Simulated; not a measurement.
# Calculations on AlGaP₂ and related structures

## 1. Relaxation

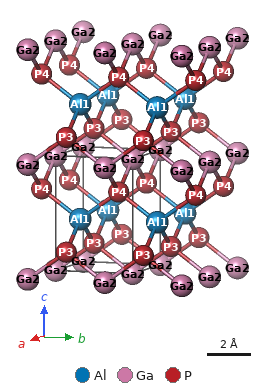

This is the input geometry for a relaxation of crystalline AlGaP$_{2}$ (set up in P-4m2). Style: ball-and-stick. Shown: the cell of the calculation, repeated 2 × 2 × 2 with one cell outlined, slightly off an axis.

Method: DFT PBE, scalar-relativistic, plane waves, PAW.

Input
```yaml
crystal:
  lattice:
    - [3.86549234, 0.0, 0.0]
    - [0.0, 3.86549234, 0.0]
    - [0.0, 0.0, 5.45560781]
  atoms:
    - { symbol: Al, position: [0.5, 0.5, 0.5] }
    - { symbol: Ga, position: [0.0, 0.0, 0.0] }
    - { symbol: P, position: [0.0, 0.5, 0.2503912] }
    - { symbol: P, position: [0.5, 0.0, 0.7496088] }
basis:
  ecutwfc: 420
kpoints:
  mp_grid: { grid: [8, 8, 6] }
hamiltonian:
  xc: pbe
scf:
  occupations: { method: gaussian, width: 0.02 }
output:
  forces: true
  stress: true
  eigenvalues: true
relax:
  adjacent_minimum: "off"
  f_tol: 0.005
  max_steps: 80
  cell: { stress_tol: 0.05 }
```

Run as
```bash
dft run input.yaml --threads 1 --pin off --max-ram 2560MiB --backend cpu --events-out ev --progress --plain --runs-dir out
```

> What does the optimiser find from here?

After 2 accepted moves (3 points after the start) the energy has fallen by 3.2 meV per atom. Largest force component: 0.051 eV/Å at the start, 0.0015 eV/Å at the end. Pressure: 2.06 GPa at the start and 0.03 GPa at the end. At 1 point the geometry stayed and the basis and grid were re-selected for the new cell (energy shift of 0.1 meV per atom at most each time). The largest moves relative to the cell, 0.004 Å, are those of P3 and P4. P3 goes along +c. Al and Ga stay in place. The drawn cell changes as follows: a = b 3.865 → 3.896 Å (+0.8 %), c 5.456 → 5.502 Å (+0.9 %); the volume changes by +2.5 %. Among the contacts that change: Ga2–P3 2.367 → 2.388 Å, Al1–P3 2.364 → 2.381 Å. The space group stays P-4m2 (No. 115).

Step by step:

```tsv
step	E − E(0), meV/atom	largest force component, eV/Å	pressure, GPa	volume, Å³/atom	note
0	0.00	0.0514	2.06	20.379	
1	-2.93	0.0123	0.53	20.749	
2	-3.13	0.0015	0.02	20.879	
3	-3.24	0.0015	0.03	20.879	same geometry, new basis
```

The end point in the same view:

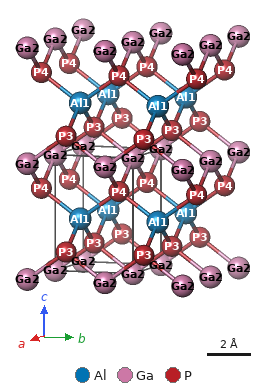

## 2. Relaxation

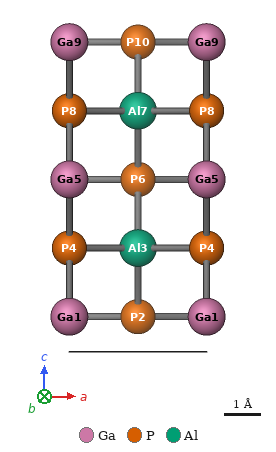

A slab of composition Al₂Ga₃P₅ (cut from the P-4m2 phase), before the relaxation. A ball-and-stick model of the cell of the calculation, outlined in the plane, without the vacuum, seen along the b axis.

Case: (1 0 0) slab, atoms relaxed. The slab is the (1 0 0) face of AlGaP2.

Method: DFT PBE, scalar-relativistic, plane waves, PAW.

Input
```yaml
crystal:
  lattice:
    - [3.8960751519, 0.0, 0.0]
    - [0.0, 5.5019999503, 0.0]
    - [0.0, 0.0, 22.7921503038]
  atoms:
    - { symbol: Ga, position: [0.0, 0.0, 0.329060659] }
    - { symbol: P, position: [0.5, 0.7488434509, 0.329060659] }
    - { symbol: Al, position: [0.5, 0.5, 0.4145303295] }
    - { symbol: P, position: [0.0, 0.2511565491, 0.4145303295] }
    - { symbol: Ga, position: [0.0, 0.0, 0.5] }
    - { symbol: P, position: [0.5, 0.7488434509, 0.5] }
    - { symbol: Al, position: [0.5, 0.5, 0.5854696705] }
    - { symbol: P, position: [0.0, 0.2511565491, 0.5854696705] }
    - { symbol: Ga, position: [0.0, 0.0, 0.670939341] }
    - { symbol: P, position: [0.5, 0.7488434509, 0.670939341] }
basis:
  ecutwfc: 420
kpoints:
  mp_grid: { grid: [7, 5, 1] }
hamiltonian:
  xc: pbe
scf:
  occupations: { method: gaussian, width: 0.05 }
output:
  forces: true
  eigenvalues: true
  write_density: true
  write_potential: true
  elf: true
  volumetric_format: npy
relax:
  adjacent_minimum: "off"
  f_tol: 0.02
  max_steps: 60
efield:
  axis: 3
  dipole_correction: true
  ramp_width: 0.04
```

Command:
```bash
dft run input.yaml --threads 1 --pin off --max-ram 2560MiB --backend cpu --events-out ev --progress --plain --runs-dir out
```

Question: Predict the outcome.

Answer: The energy falls by 1.473 eV per cell of the calculation in 4 accepted moves (5 points after the start). The largest force component goes from 1.4 to 0.018 eV/Å. 1 step only repeated the SCF at the same geometry. The largest moves relative to the layer's centre, 0.53 Å, are those of Ga1 and Ga9. Ga1 goes at 33° to the normal (+c side). Largest moves by element: Ga 0.53 Å, P 0.19 Å, Al 0.14 Å. The lattice vectors keep their values. Among the contacts that change: Ga1–P2 2.388 → 2.340 Å, Ga1–P4 2.388 → 2.348 Å, Al3–P6 2.381 → 2.408 Å, Ga5–P6 2.388 → 2.401 Å. Among the angles between lasting bonds that change: Al7–P10–Ga9 109.4° → 90.6°, Ga1–P4–Ga5 109.3° → 94.1°, P8–Ga9–P10 109.6° → 122.9°.

The end point in the same view:

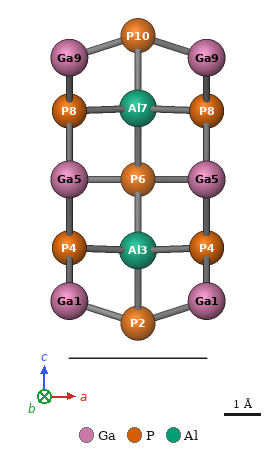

## 3. A change

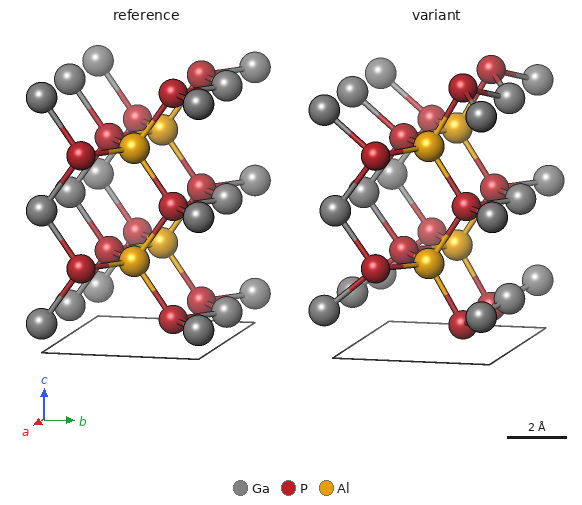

Left: a (1 0 0) slab of AlGaP2 as cut from the relaxed bulk. Right: the same structure after one change, at the same scale. Style: ball-and-stick. Shown: the 2 × 1 repeat of the cell, outlined in the plane, without the vacuum, slightly off an axis.

Theory: DFT PBE, scalar-relativistic, plane waves, PAW. Settings: plane-wave cutoff 420 eV; occupations gaussian; no spin polarisation. The k-mesh is chosen for each cell (8×8×6, 7×5×1). Smearing widths differ between the runs.

The atoms of the slab are relaxed at the bulk's in-plane cell.

> What does the change do?

The slab isn't stoichiometric; relaxing it gains 0.550 J/m². The top spacing, between the GaP and AlP planes, goes from 1.95 to 1.79 Å (−8.3 %), the bottom one (GaP to AlP) from 1.95 to 1.79 Å (−8.2 %). The top plane rumples by 0.63 Å. The cell stays as it was. The largest moves relative to the layer's centre, 0.53 Å, are those of Ga atoms. By element the largest moves are Ga 0.53 Å, P 0.19 Å, Al 0.14 Å. Among the bonded contacts that change: Ga–P 2.388 → 2.340 to 2.401 Å, Al–P 2.381 → 2.384 to 2.408 Å.

Wall time of the runs, where recorded: PBE cell relaxation (4 atoms), 13 s on one thread of AMD EPYC 9R45 (Zen 5); PBE single point (10 atoms), 51 s on one thread of Intel Xeon at 2.7 GHz; PBE relaxation (10 atoms), 4.4 min on one thread of Intel Xeon at 2.7 GHz. This isn't a like-for-like benchmark. The hosts were shared, and the program was a development build.
